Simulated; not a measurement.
## Run report: TiAl, geometry relaxation (part 2 of 2)

TiAl (P4/mmm, 2 atoms in the cell); DFT r2SCAN, scalar-relativistic, plane waves, PAW, no spin polarisation; cutoff 500 eV, 14×14×10 k-mesh, Gaussian smearing of 0.1 eV. The structure derives from an entry of the Crystallography Open Database.

Geometry of the input (Å; fractional positions):
```
2.8373  0.0000  0.0000
0.0000  2.8373  0.0000
0.0000  0.0000  4.0591
Ti 0.0000  0.0000  0.0000
Al 0.5000  0.5000  0.5000
```

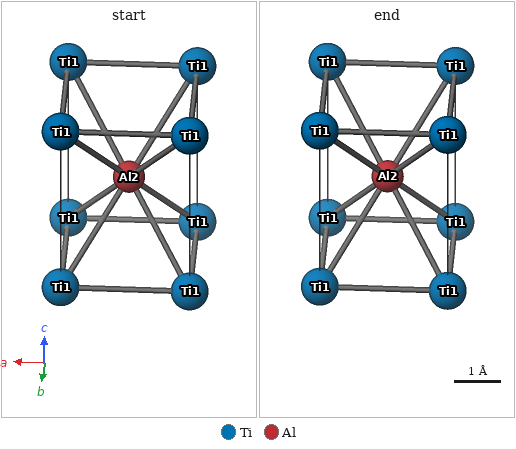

Before (left) and after (right) the relaxation, at one scale (ball-and-stick view of the cell of the calculation, seen at an oblique angle). The atoms keep their places relative to the cell (all moves are under 0.005 Å). The drawn cell changes as follows: a = b 2.837 → 2.811 Å (−0.9 %), c 4.059 → 4.065 Å (+0.1 %); the volume changes by −1.7 %. Among the contacts that change: Ti1–Ti1 2.837 → 2.811 Å, Al2–Al2 2.837 → 2.811 Å, Ti1–Al2 2.854 → 2.843 Å. The space group stays P4/mmm (No. 123). After 3 geometry steps the energy has fallen by 4.7 meV per cell of the calculation. All forces vanish by symmetry, so only the cell relaxes. Pressure: −2.05 GPa at the start and 0.00 GPa at the end. A last SCF at the same geometry on a re-selected plane-wave basis shifts the energy by +0.2 meV per cell of the calculation. (Atoms are counted from 1 in the order of the input.)

```
basis re-selected at this cell: Δ(F+E_penalty+E_count) = +1.661e-4 eV, ΔP = -0.004 GPa vs the last step (what re-selecting the basis moved, of the pressure what is left beyond the Pulay correction that the steps carried, after the strain that the cell walked since its last selection, with what the two solves' SCF thresholds leave and, on support functions, any second-order correction that the steps lacked; it is no measure of the basis error at this ecutwfc). This SCF's stress stands 3.12e-2 GPa from its target on what of the cell is left free (relax.cell.stress_tol is 5.00e-2 GPa) and its largest allowed force component is 2.96e-31 eV/Å (relax.f_tol is 5.00e-3 eV/Å): within both
SCF converged after 6 iterations
Free energy (F): -3045.688867 eV
Harris-Foulkes:  -3045.688867 eV  (|F-HF|=1.36e-12)
Internal energy: -3045.680941 eV  (E = F + TS)
E sigma→0 (E₀):  -3045.684904 eV
Entropy (-TS):   -0.007926 eV (-3.963 meV/atom)
Fermi energy:    11.128214 eV
--- Per-component energies (eV) ---
  E_band       = -176.646090
  E_kinetic    = 297.193214
  E_local      = -1069.675499  (includes V_loc(G=0)·N_el)
  E_nonlocal   = 17.872874
  E_hartree    = 458.425795
  E_xc         = -130.321376
  E_vxc        = -164.823939  (∫ρ·V_xc dr)
  E_paw        = -1530.535604  (= ΣΔE_a)
  E_vpaw       = -184.403072  (= ΣTr[D̂ρ^β])
  E_aug_tail   = 0.000093  (compensation charges beyond the density's cutoff)
  E_vtau       = 10.338646  (kinetic-family band-sum trace: ∫τ·v_τ [+ j·A + Jᵃ·Aᵃ] dr)
  E_ewald      = -1088.326872
  E_core_change = -0.313565  (= ΣΔE_core)
  E_smearing   = -0.007926  (= −TS)
  E_closure    = 0.000000  (closes the sum)
  Σ components = -3045.688867   (vs F -3045.688867, Δ=0.00e0)
--- Forces (eV/Å), atoms counted from 1 ---
  atom   1  Ti     0.00000000    -0.00000000     0.00000000
  atom   2  Al     0.00000000     0.00000000    -0.00000000
  max |Σ_I F_I| component: 9.86e-31 eV/Å
--- Stress (GPa, compression-positive) ---
       -0.017022      -0.000000       0.000000
       -0.000000      -0.017022       0.000000
        0.000000       0.000000       0.031218
  P = ⅓ Tr σ = -0.0009 GPa (-0.009 kbar)
--- Band table (eV; the first three rows and the last of 216) ---
  k-point 0: bands = ["-47.8494", "-23.2062", "-22.7207", "-22.7207", "1.4672", "9.1215", "10.1443", "10.5902", "13.5074", "13.5074", "14.8472", "17.7110"]
  k-point 1: bands = ["-47.8494", "-23.2080", "-22.7206", "-22.7206", "1.5640", "8.6334", "10.1607", "10.8792", "13.4685", "13.4685", "14.8485", "18.0030"]
  k-point 2: bands = ["-47.8492", "-23.2129", "-22.7205", "-22.7205", "1.8453", "7.6894", "10.2045", "11.2996", "13.3708", "13.3708", "14.8520", "18.7691"]
  k-point 215: bands = ["-47.7221", "-23.1674", "-23.1674", "-23.0946", "8.5078", "8.7107", "8.7107", "13.3123", "13.5084", "13.7934", "15.4374", "15.4374"]
--- Relaxed structure (4 steps of the walk, 4 accepted, 1 SCFs on fresh bases) ---
  F+E_penalty+E_count = -3045.68886692 eV   max|allowed force component| = 2.958e-31 eV/Å   (the final SCF, on the basis selected at the relaxed cell)
  cell:  # Å, volume = 32.1105 Å³
    - [2.8105621012688236, -8.546120113354089e-35, 0.0]
    - [-8.546120113354089e-35, 2.810562101268823, 0.0]
    - [0.0, 0.0, 4.06500075276575]
  atoms:
    - { symbol: Ti, position: [-2.1212177338350232e-36, -1.1268969210998563e-36, 0.0] }
    - { symbol: Al, position: [0.49999999999999994, 0.49999999999999994, 0.5] }
```

**Trajectory as extended XYZ (Å, eV, eV/Å), 5 frames, from step=1 to step=5**
```
2
Lattice="2.8373 0.0000 0.0000 0.0000 2.8373 0.0000 0.0000 0.0000 4.0591" Properties=species:S:1:pos:R:3:forces:R:3 step=1 energy=-3045.68430 pressure_GPa=-2.05
Ti    0.0000    0.0000    0.0000    0.0000   0.0000   0.0000
Al    1.4186    1.4186    2.0295    0.0000   0.0000   0.0000
2
Lattice="2.7985 0.0000 0.0000 0.0000 2.7985 0.0000 0.0000 0.0000 4.0480" Properties=species:S:1:pos:R:3:forces:R:3 step=2 energy=-3045.68715 pressure_GPa=1.59
Ti    0.0000    0.0000    0.0000    0.0000   0.0000   0.0000
Al    1.3992    1.3992    2.0240    0.0000   0.0000   0.0000
2
Lattice="2.8117 0.0000 0.0000 0.0000 2.8117 0.0000 0.0000 0.0000 4.0621" Properties=species:S:1:pos:R:3:forces:R:3 step=3 energy=-3045.68902 pressure_GPa=-0.01
Ti    0.0000    0.0000    0.0000    0.0000   0.0000   0.0000
Al    1.4058    1.4058    2.0310    0.0000   0.0000   0.0000
2
Lattice="2.8106 0.0000 0.0000 0.0000 2.8106 0.0000 0.0000 0.0000 4.0650" Properties=species:S:1:pos:R:3:forces:R:3 step=4 energy=-3045.68903 pressure_GPa=0.00
Ti    0.0000    0.0000    0.0000    0.0000   0.0000   0.0000
Al    1.4053    1.4053    2.0325    0.0000   0.0000   0.0000
2
Lattice="2.8106 0.0000 0.0000 0.0000 2.8106 0.0000 0.0000 0.0000 4.0650" Properties=species:S:1:pos:R:3:forces:R:3 step=5 energy=-3045.68887 pressure_GPa=-0.00
Ti    0.0000    0.0000    0.0000    0.0000   0.0000   0.0000
Al    1.4053    1.4053    2.0325    0.0000   0.0000   0.0000
```

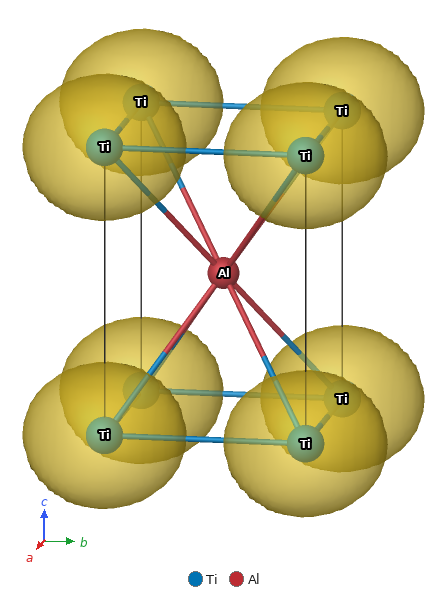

Isosurface of the valence pseudo-density at 0.3 e/Å³ (yellow), seen slightly off an axis. Sticks mark near contacts. The outline is the cell set on symmetry axes. At this value the density breaks into separate islands; it holds about 65 % of the electrons treated as valence (semicore included). It is pinched off along the Al–Al (2.81 Å), Ti–Ti (2.81 Å) and Ti–Al (2.84 Å) contacts. On the grid the lowest density along these lines, outside the cores, is 0.23 e/Å³ (Al–Al, 2.81 Å), 0.23 e/Å³ (Ti–Ti, 2.81 Å) and 0.2 e/Å³ (Ti–Al, 2.84 Å). The plotted fields are those of the smooth pseudo-waves, so they aren't physical inside the PAW spheres.

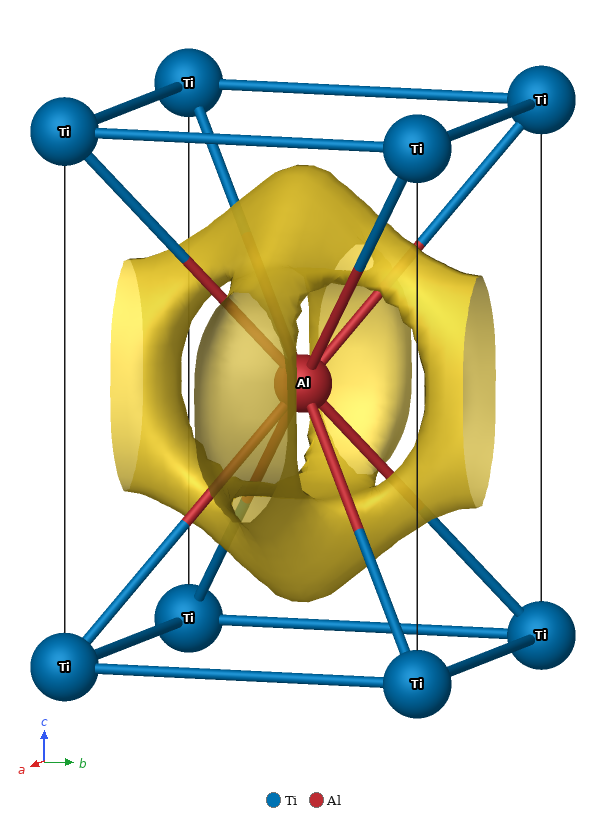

Isosurface of the ELF at 0.65 (yellow), seen slightly off an axis. Only the valence region is drawn (cores and ρ < 0.01 e/Å³ removed). Sticks mark near contacts. The outline is the cell set on symmetry axes. The ELF exceeds this value in sheets that run through the cell in two directions, counted in one cell of 2 atoms.  Values along some short contacts: Al–Al (2.81 Å): the ELF peaks at about 0.70 between the atoms. Ti–Ti (2.81 Å): the ELF is about 0.30 at the midpoint (no localised pair between them).

**Summary**

```json
{"quantity": "outcome", "value": "converged"}
{"quantity": "space group (tolerance 0.01 Å)", "value": "P4/mmm (123)"}
{"quantity": "electrons treated", "value": "15"}
{"quantity": "free energy", "value": "−3045.6889 eV"}
{"quantity": "Fermi energy", "value": "11.128 eV"}
{"quantity": "gap on the k-point mesh", "value": "none (metallic)"}
{"quantity": "pressure", "value": "0.00 GPa"}
{"quantity": "final volume", "value": "32.11 Å³"}
{"quantity": "largest force (length of the vector) at the end", "value": "under 0.001 eV/Å"}
{"quantity": "final cell", "value": "a = 2.811 Å, b = 2.811 Å, c = 4.065 Å, α = 90.00°, β = 90.00°, γ = 90.00°"}
{"quantity": "wall time", "value": "20 s (CPU time 38 s)"}
{"quantity": "peak memory", "value": "0.53 GiB"}
```
